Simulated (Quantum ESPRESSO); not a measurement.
# Energy of NbAs along an even scaling of the cell

System: NbAs (I4₁md, 4 atoms in the cell).
Method: Kohn-Sham DFT of a periodic cell, PBE, SSSP 1.3 efficiency PBE, no spin polarisation (Quantum ESPRESSO 7.5).

The 7 runs differ only in the geometry, by an even scaling of the cell at fixed fractional positions. The structure derives from an entry of the Crystallography Open Database.

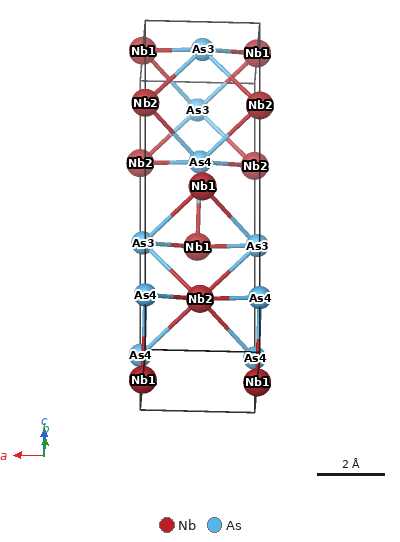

Figure 1. The structure of run 4 (ball-and-stick view of the cell 2 times as large as that of the calculation, set on its symmetry axes, seen at an oblique angle; atoms are numbered from 1 in the order of the input).

## Input of run 4
```
&CONTROL
  calculation = 'scf'
  prefix = 'pwscf'
  outdir = './tmp'
  pseudo_dir = './pseudo'
  tstress = .true.
  disk_io = 'nowf'
/
&SYSTEM
  ibrav = 0
  nat = 4
  ntyp = 2
  ecutwfc = 55
  ecutrho = 440
  nbnd = 26
  occupations = 'smearing'
  smearing = 'fd'
  degauss = 0.00367493
/
&ELECTRONS
  conv_thr = 8d-10
  electron_maxstep = 120
  mixing_beta = 0.5
/
ATOMIC_SPECIES
Nb    92.9064 Nb.pbe-spn-kjpaw_psl.0.3.0.UPF
As    74.9216 As.pbe-n-rrkjus_psl.0.2.UPF
CELL_PARAMETERS angstrom
  -1.7258500000    1.7258500000    5.8400000000
   1.7258500000   -1.7258500000    5.8400000000
   1.7258500000    1.7258500000   -5.8400000000
ATOMIC_POSITIONS crystal
Nb     0.5000000000    0.0000000000    0.5000000000
Nb     0.7500000000    0.7500000000    0.0000000000
As     0.9160000000    0.4160000000    0.5000000000
As     0.1660000000    0.1660000000    0.0000000000
K_POINTS automatic
11 11 11 0 0 0
```

Command:
```bash
OMP_NUM_THREADS=1 mpirun -n 2 pw.x -nk 2 -in pw.in > pw.out
```

Run 2 differs from it as follows:
```diff
-  -1.7258500000    1.7258500000    5.8400000000
-   1.7258500000   -1.7258500000    5.8400000000
-   1.7258500000    1.7258500000   -5.8400000000
+  -1.7025248434    1.7025248434    5.7610714056
+   1.7025248434   -1.7025248434    5.7610714056
+   1.7025248434    1.7025248434   -5.7610714056
```

## Results, with one run withheld

```csv
run,volume per atom (Å³),"free energy per atom, from the lowest run given (meV)",pressure (GPa),gap on the mesh (eV)
1,16.351,69.58,16.56,0.03
2,16.699,?,?,?
3,17.047,17.20,7.57,0.03
4,17.395,4.66,3.75,0.03
5,17.743,0.00,0.32,0.00
6,18.091,2.42,−2.77,0.00
7,18.438,11.19,−5.54,0.00
```

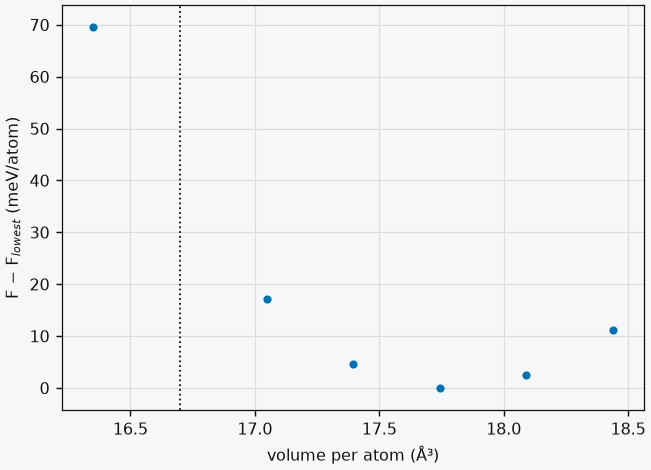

Figure 2. Free energy per atom of the runs given; the dotted line marks run 2.

Fit the runs given and predict run 2.

A cubic polynomial in V^(−2/3) (the Birch–Murnaghan form), fitted to the 6 runs given, misses them by under 0.01 meV per atom. With x = V^(−2/3) − 0.14842 Å⁻², it reads F = 2.6608 + 3234.8 x + 9.5947e+05 x² + 1.3437e+06 x³ (meV per atom). At run 2 it gives 38.51 meV per atom, and the run itself gives 38.51. The slope of the fit gives a pressure −dF/dV of 11.98 GPa there, and the run prints 11.82 GPa. The two needn't agree exactly: the fit is approximate, and the printed stress carries an error of its own. The fit has its minimum at 17.792 Å³ per atom, where V d²F/dV² gives 164 GPa. Cell shape and fractional positions are held, so this is the stiffness under even scaling; the relaxed bulk modulus wasn't computed. The gap on the mesh lies between 0.00 eV (run 5) and 0.03 eV (run 1); run 2 has 0.03 eV. These are gaps of this functional on this mesh, which can miss the band edges; they aren't the measured gap.

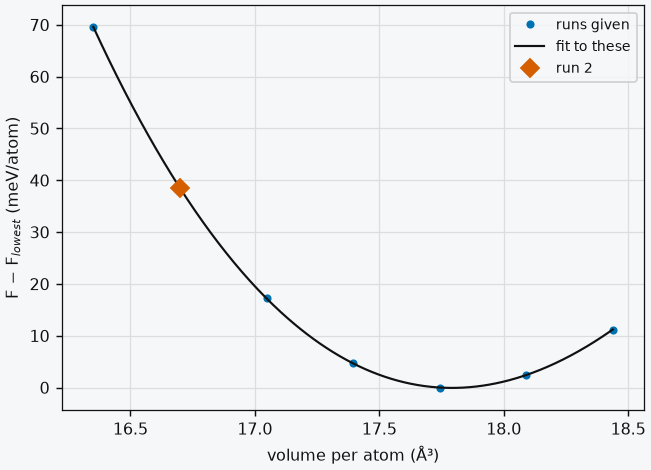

Figure 3. The fit and the withheld run.

## Some lines of the output (run 2)
```
[...]
     unit-cell volume          =     450.7614 (a.u.)^3
     number of k points=   126  Fermi-Dirac smearing, width (Ry)=  0.0037
     total energy              =    -704.98716042 Ry
     total energy              =    -705.09911724 Ry
     total energy              =    -705.12191587 Ry
     total energy              =    -705.12244429 Ry
     total energy              =    -705.12248629 Ry
     total energy              =    -705.12248791 Ry
     total energy              =    -705.12248807 Ry
     the Fermi energy is    15.1895 ev
!    total energy              =    -705.12248807 Ry
     The total energy is F=E-TS. E is the sum of the following terms:
     Computing stress (Cartesian axis) and pressure
          total   stress  (Ry/bohr**3)                   (kbar)     P=      118.23
```

Time and hardware: 7 timed runs behind this (PBE single point; inputs of 4 atoms) took 3.7 to 3.8 min of wall time each (median 3.8 min), on 2 MPI ranks of Arm Neoverse V1. The hosts were shared with other jobs.
